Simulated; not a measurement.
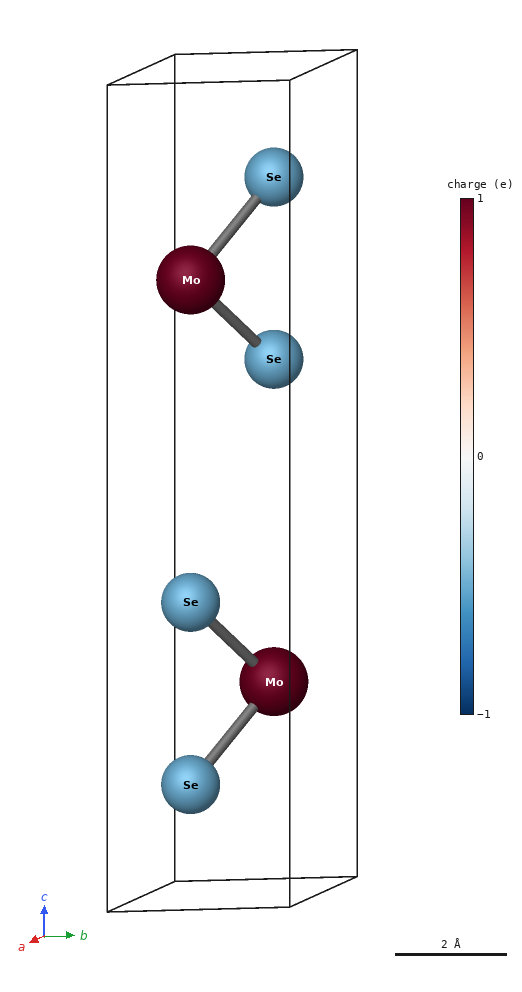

An orthographic ball-and-stick view of the structure, slightly off an axis. The simulation cell is drawn as a box. The atoms of this MoSe₂ cell are coloured by their Bader charge.

The numbers come from DFT PBE, scalar-relativistic, plane waves, PAW, using a kinetic-energy cutoff of 420 eV, a 12×12×2 k-point mesh, Gaussian smearing of 0.02 eV, no spin polarisation.

**Summarise the charge transfer.**

Most positive: Mo; most negative: Se. Charges: about Mo +1.0 e; Se -0.5 e.

Starting structure: a structure as deposited in the Crystallography Open Database. Earlier steps of the study may have refined or changed the cell and positions. It was run through an electronic-structure code as a DFT input.

Cost: the PBE single point behind this (6 atoms in its input) took 59 s on one thread of Intel Xeon 6975P-C (Granite Rapids), with a peak memory of 0.88 GiB. The host was shared, so the time is rough. The program was a development build.
